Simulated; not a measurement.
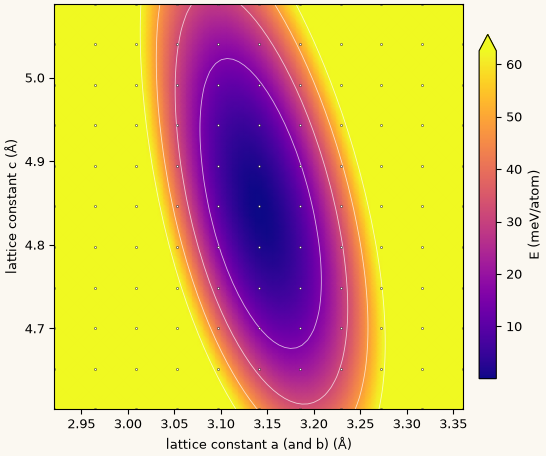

Nb₂N (P-3m1, No. 164; 3 atoms in the cell). The energy is mapped over the lattice constants a and c of the conventional cell. First axis: lattice constant a (and b). Second axis: lattice constant c. Nothing is relaxed (fractional coordinates fixed). Grid: 11 × 11 points. Energies: meV/atom, counted from the lowest grid point. All numbers below come from DFT PBE, scalar-relativistic, plane waves, PAW. Settings: cutoff 520 eV, k-mesh 15×15×8 in the order of the run's cell vectors, gaussian smearing 0.15 eV, no spin polarisation.

The picture shows a smooth colour map with a few white contour lines, dots at the grid points, one colour for all values above the top of the scale. Between grid points the surface is interpolated.

**Estimate the position of the minimum and the force constants in these coordinates.**

The interpolated minimum is at lattice constant a (and b) ≈ 3.141 Å, lattice constant c ≈ 4.846 Å. The curvatures there are about 31 eV/Å² and 4.4 eV/Å², with a cross term of about 6 eV/Å² (per cell of 3 atoms). Round the minimum the valley is somewhat tilted: raising lattice constant a (and b) shifts the best value of lattice constant c downwards (coupling k₁₂/√(k₁₁k₂₂) about 0.5).

The run behind this (3 atoms in its input) took 9.1 min of wall time on 2 threads of Intel Xeon Platinum 8259CL (Skylake/Cascade Lake). Command: `dft run input.yaml --threads 2 --pin off --max-ram 4096MiB --backend cpu --events-out ev --progress --plain --runs-dir out`. The host was shared with other jobs. The program was a development build.
